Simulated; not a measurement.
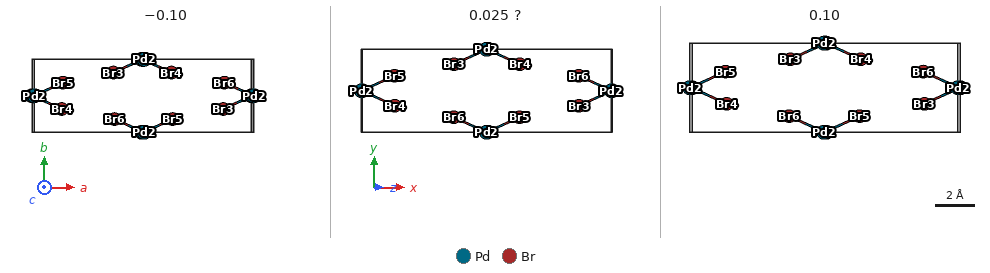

Energy scan for a crystal of PdBr₂ (C2/c), in which the cell is strained equally along x and y, with the atoms kept at their fractional coordinates. x, y and z are the Cartesian axes of the input. A ball-and-stick model of the conventional cell (2 times the calculation's cell), repeated 1 × 1 × 1 with one cell outlined, seen along the c axis. Lengths and directions refer to the drawn axes.

Method: DFT PBEsol, scalar-relativistic, plane waves, PAW. Settings: plane-wave cutoff 420 eV; k-point mesh 8 × 8 × 4; occupations gaussian; smearing width 0.05 eV; no spin polarisation. Energies (free energies at the smearing named) are counted from the relaxed crystal.

```
strain  energy change (meV/atom)
−0.100                     210.6
−0.050                      45.6
 0.000                       0.0
 0.025                         ?
 0.075                      71.5
 0.100                     119.4
```

### Fill in the missing row.

A straight line between the two neighbours gives 23.8 meV/atom. A cubic through the four nearest rows (−0.050, 0.000, 0.075, 0.100) gives, with Lagrange weights, (−0.1000)(45.6) + (0.7500)(0.0) + (0.6000)(71.5) + (−0.2500)(119.4) = 8.5 meV/atom. The calculation gives 9.0 meV/atom, so the cubic is 0.5 meV/atom too low and the straight line 14.8 meV/atom too high, as the curve bends upwards here.

The whole profile:

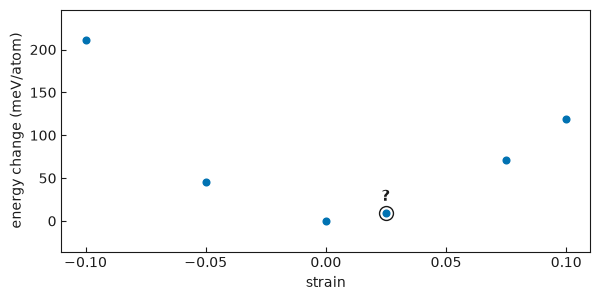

Cost: 6 of the runs behind this (PBEsol single point; inputs of 6 atoms) needed 17 to 38 s of wall time each (median 25 s), on one thread of Arm Neoverse V2. Launch command: `dft run input.yaml --threads 1 --pin off --max-ram 2560MiB --backend cpu --events-out ev --progress --plain --runs-dir out`. The hosts were shared, and the program was a development build.
